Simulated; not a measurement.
# What a change does: band-structure calculation on Cs3Bi

System: Cs3Bi (4 atoms in the cell).
Method of the first run: DFT, r2SCAN, plane waves, PAW, no spin polarisation.

The structure derives from a Materials Project entry. The geometry comes from this level: r2SCAN (a point of a series of strains). Text and figures count atoms from 1; the logs count them from 0 in places.

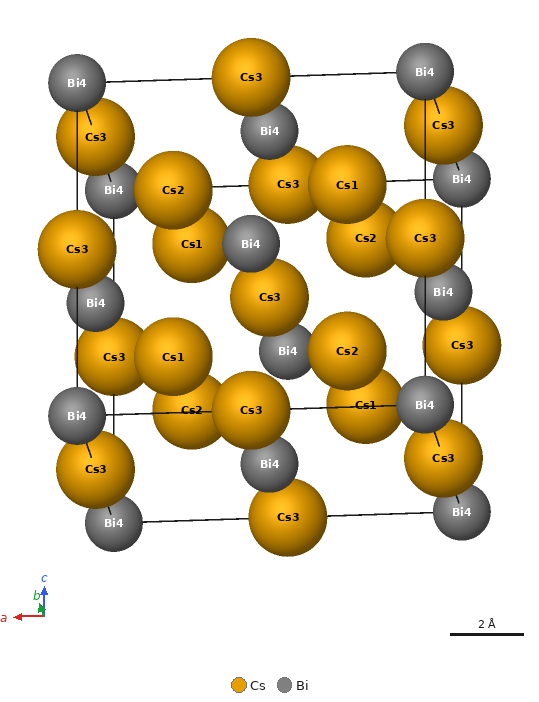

The input geometry (spheres-only view of the cell 4 times as large as that of the calculation, set on its symmetry axes, seen at an oblique angle; atoms are numbered from 1 in the order of the input). An atom can appear more than once, as a periodic image.

### The input, the first run
```yaml
crystal:
  lattice:
    - [0.0, 4.8049886616, 4.8049886616]
    - [4.8049886616, 0.0, 4.8049886616]
    - [4.8049886616, 4.8049886616, 0.0]
  atoms:
    - { symbol: Cs, position: [0.25, 0.25, 0.25] }
    - { symbol: Cs, position: [0.75, 0.75, 0.75] }
    - { symbol: Cs, position: [0.5, 0.5, 0.5] }
    - { symbol: Bi, position: [0.0, 0.0, 0.0] }
kpoints:
  mp_grid: { grid: [6, 6, 6] }
  band_path:
    path:
      - [0.0, 0.0, 0.0]
      - [0.5, 0.0, 0.5]
      - [0.625, 0.25, 0.625]
      - [0.375, 0.375, 0.75]
      - [0.5, 0.5, 0.5]
      - [0.5, 0.25, 0.75]
      - [0.0, 0.5, 0.5]
    npoints: 1
hamiltonian:
  xc: r2scan
scf:
  occupations: { method: fermi_dirac, width: 0.02 }
  n_extra_bands: 5
output:
  forces: true
  stress: true
  eigenvalues: true
```

Launched with:
```bash
dft run input.yaml --threads 4 --pin off --max-ram 4608MiB --backend cpu --events-out ev --progress --plain --runs-dir out
```

Hardware: 4 threads of Arm Neoverse V1, 24 GiB of memory available, shared host.

### Output, shortened to warnings, some set-up lines, iterations and results (the first run)
```
Basis set: ecut = 500 eV, 5601 PW (Γ), exchange–correlation on 200×200×200 points (64 copies of the dense FFT grid, shifted against one another)
Symmetry: 48 space group operations
k-points: 16 of 216
Initial density: superposition of atomic densities (neutral atoms: chi_scale 0, normalization atom), corrected by the library's trained network
[...]
SCF iter   1: F=—  HF=-29470.808973 eV  |F-HF|=—  |Δ(HF+E_count)|=         —  Δρ=5.09e-3  dr2=2.56e-1  dr2_τ=2.66e-3  ethr=1.77e-3  ⟨swp⟩=8.6  Hψ=2457  notcnv=0
SCF iter   2: F=—  HF=-29470.767125 eV  |F-HF|=—  |Δ(HF+E_count)|=   4.18e-2  Δρ=1.85e-3  dr2=2.08e-2  dr2_τ=9.34e-4  ethr=6.09e-4  ⟨swp⟩=2.9  Hψ=729  notcnv=0  defer=15
SCF iter   3: F=—  HF=-29470.765082 eV  |F-HF|=—  |Δ(HF+E_count)|=   2.04e-3  Δρ=7.74e-4  dr2=1.43e-3  dr2_τ=8.94e-5  ethr=4.96e-5  ⟨swp⟩=3.0  Hψ=864  notcnv=0  defer=15
SCF iter   4: F=—  HF=-29470.765669 eV  |F-HF|=—  |Δ(HF+E_count)|=   5.88e-4  Δρ=2.15e-4  dr2=1.33e-4  dr2_τ=3.38e-6  ethr=3.41e-6  ⟨swp⟩=2.0  Hψ=674  notcnv=0  defer=15
SCF iter   5: F=—  HF=-29470.765725 eV  |F-HF|=—  |Δ(HF+E_count)|=   5.51e-5  Δρ=2.67e-5  dr2=1.79e-6  dr2_τ=1.07e-7  ethr=3.17e-7  ⟨swp⟩=2.0  Hψ=676  notcnv=0  defer=15
SCF iter   6: F=—  HF=-29470.765681 eV  |F-HF|=—  |Δ(HF+E_count)|=   4.31e-5  Δρ=5.77e-6  dr2=1.93e-7  dr2_τ=1.05e-8  ethr=2.38e-10  ⟨swp⟩=12.5  Hψ=2855  notcnv=0
SCF iter   7: F=-29470.765681 eV  HF=-29470.765681 eV  |F-HF|=3.58e-9  |Δ(HF+E_count)|=   5.77e-9  Δρ=1.50e-6  dr2=1.37e-8  dr2_τ=1.82e-10  ethr=2.38e-10  ⟨swp⟩=5.0  Hψ=1505  …
SCF 1 converged in 7 iterations: F = -29470.765681 eV  dr2 = 1.37e-8
NSCF: frozen V_eff on 7 k-points
SCF converged after 7 iterations
Free energy (F): -29470.765681 eV
Harris-Foulkes:  -29470.765681 eV  (|F-HF|=3.58e-9)
Internal energy: -29470.765681 eV  (E = F + TS)
E sigma→0 (E₀):  -29470.765681 eV
Fermi energy:    5.667401 eV
--- Per-component energies (eV) ---
  E_band       = -338.358978
  E_kinetic    = 727.828521
  E_local      = -2721.711979  (includes V_loc(G=0)·N_el)
  E_nonlocal   = 647.315793
  E_hartree    = 950.833990
  E_xc         = -626.667009
  E_vxc        = -567.229162  (∫ρ·V_xc dr)
  E_paw        = -25970.013288  (= ΣΔE_a)
  E_vpaw       = -357.066378  (= ΣTr[D̂ρ^β])
  E_aug_tail   = -0.000276  (compensation charges beyond the density's cutoff)
  E_vtau       = 30.831745  (kinetic-family band-sum trace: ∫τ·v_τ [+ j·A + Jᵃ·Aᵃ] dr)
  E_ewald      = -2479.376618
  E_core_change = 1.025185  (= ΣΔE_core)
  E_smearing   = -0.000000  (= −TS)
  E_closure    = 0.000000  (closes the sum)
  Σ components = -29470.765681   (vs F -29470.765681, Δ=0.00e0)
--- Forces (eV/Å), atoms counted from 1 ---
  atom   1  Cs     0.00000000    -0.00000000     0.00000000
  atom   2  Cs     0.00000000     0.00000000    -0.00000000
  atom   3  Cs     0.00000000    -0.00000000     0.00000000
  atom   4  Bi    -0.00000000     0.00000000     0.00000000
  max |Σ_I F_I| component: 4.63e-18 eV/Å
--- Stress (GPa, compression-positive) ---
       -0.660870      -0.000000      -0.000000
       -0.000000      -0.660870       0.000000
       -0.000000      -0.000000      -0.660870
  P = ⅓ Tr σ = -0.6609 GPa (-6.609 kbar)
```

The second run used a changed input.

### The two runs side by side

| quantity | the first run | the second run |
| --- | --- | --- |
| outcome | converged | converged |
| free energy per atom (eV) | −7367.6914 | −7352.5346 |
| gap on the mesh (eV) | 0.59 | 0.14 |
| pressure (GPa) | −0.66 | −0.25 |
| largest force (eV/Å) | 0.000 | 0.000 |
| SCF iterations | 7 | 6 |
| irreducible k-points | 16 | 16 |
| plane waves at Γ | 5601 | 4285 |
| wall time (shared host) | 6.3 s | 2.2 s |

What was changed in the input?

The change (lines with − go, lines with + come):
```diff
-  xc: r2scan
+  xc: pbe
```

The total energies belong to different methods, so their difference says nothing on which is more stable or more accurate. The gap on the mesh goes from 0.59 to 0.14 eV. The pressure goes from −0.66 to −0.25 GPa. The functional changes from r2SCAN to PBE. The SCF takes 6 iterations against 7. The default cutoff goes from 500 to 420 eV with the change. The plane waves at Γ go from 5601 to 4285. On the same kind of shared host the second run took about 0.35 times as long.

### Output, shortened to warnings, some set-up lines, iterations and results (the second run)
```
Basis set: ecut = 420 eV, 4285 PW (Γ), exchange–correlation on 96×96×96 points (8 copies of the dense FFT grid, shifted against one another)
Symmetry: 48 space group operations
k-points: 16 of 216
Initial density: superposition of atomic densities (neutral atoms: chi_scale 0, normalization atom), corrected by the library's trained network
[...]
SCF iter   1: F=—  HF=-29410.143667 eV  |F-HF|=—  |Δ(HF+E_count)|=         —  Δρ=1.83e-3  dr2=4.00e-2  ethr=1.77e-3  ⟨swp⟩=8.9  Hψ=2194  notcnv=0
SCF iter   2: F=—  HF=-29410.138597 eV  |F-HF|=—  |Δ(HF+E_count)|=   5.07e-3  Δρ=5.98e-4  dr2=1.07e-3  ethr=9.51e-5  ⟨swp⟩=3.7  Hψ=923  notcnv=0  defer=13
SCF iter   3: F=—  HF=-29410.138461 eV  |F-HF|=—  |Δ(HF+E_count)|=   1.36e-4  Δρ=2.83e-4  dr2=3.08e-4  ethr=2.56e-6  ⟨swp⟩=2.0  Hψ=684  notcnv=0  defer=15
SCF iter   4: F=—  HF=-29410.138547 eV  |F-HF|=—  |Δ(HF+E_count)|=   8.62e-5  Δρ=8.22e-5  dr2=2.52e-5  ethr=7.32e-7  ⟨swp⟩=2.9  Hψ=713  notcnv=0  defer=15
SCF iter   5: F=—  HF=-29410.138516 eV  |F-HF|=—  |Δ(HF+E_count)|=   3.10e-5  Δρ=1.44e-5  dr2=1.04e-6  ethr=6.01e-8  ⟨swp⟩=2.0  Hψ=610  notcnv=0  defer=15
SCF iter   6: F=-29410.138516 eV  HF=-29410.138516 eV  |F-HF|=2.22e-9  |Δ(HF+E_count)|=   3.26e-7  Δρ=2.36e-6  dr2=1.63e-8  ethr=2.38e-10  ⟨swp⟩=10.5  Hψ=2470  notcnv=0
SCF 1 converged in 6 iterations: F = -29410.138516 eV  dr2 = 1.63e-8
NSCF: frozen V_eff on 7 k-points
SCF converged after 6 iterations
Free energy (F): -29410.138516 eV
Harris-Foulkes:  -29410.138516 eV  (|F-HF|=2.22e-9)
Internal energy: -29410.138391 eV  (E = F + TS)
E sigma→0 (E₀):  -29410.138454 eV
Entropy (-TS):   -0.000126 eV (-0.031 meV/atom)
Fermi energy:    5.520969 eV
--- Per-component energies (eV) ---
  E_band       = -316.532696
  E_kinetic    = 728.820414
  E_local      = -2719.873292  (includes V_loc(G=0)·N_el)
  E_nonlocal   = 648.712832
  E_hartree    = 948.609492
  E_xc         = -672.742476
  E_vxc        = -521.958072  (∫ρ·V_xc dr)
  E_paw        = -25864.288304  (= ΣΔE_a)
  E_vpaw       = -349.455519  (= ΣTr[D̂ρ^β])
  E_aug_tail   = -0.000440  (compensation charges beyond the density's cutoff)
  E_ewald      = -2479.376618
  E_smearing   = -0.000126  (= −TS)
  E_closure    = 0.000000  (closes the sum)
  Σ components = -29410.138516   (vs F -29410.138516, Δ=0.00e0)
--- Forces (eV/Å), atoms counted from 1 ---
  atom   1  Cs    -0.00000000     0.00000000     0.00000000
  atom   2  Cs     0.00000000    -0.00000000     0.00000000
  atom   3  Cs     0.00000000    -0.00000000    -0.00000000
  atom   4  Bi    -0.00000000     0.00000000     0.00000000
  max |Σ_I F_I| component: 4.63e-18 eV/Å
--- Stress (GPa, compression-positive) ---
       -0.247896      -0.000000       0.000000
        0.000000      -0.247896       0.000000
       -0.000000      -0.000000      -0.247896
  P = ⅓ Tr σ = -0.2479 GPa (-2.479 kbar)
```

For both runs: Spin–orbit coupling is left out, which matters for Bi.
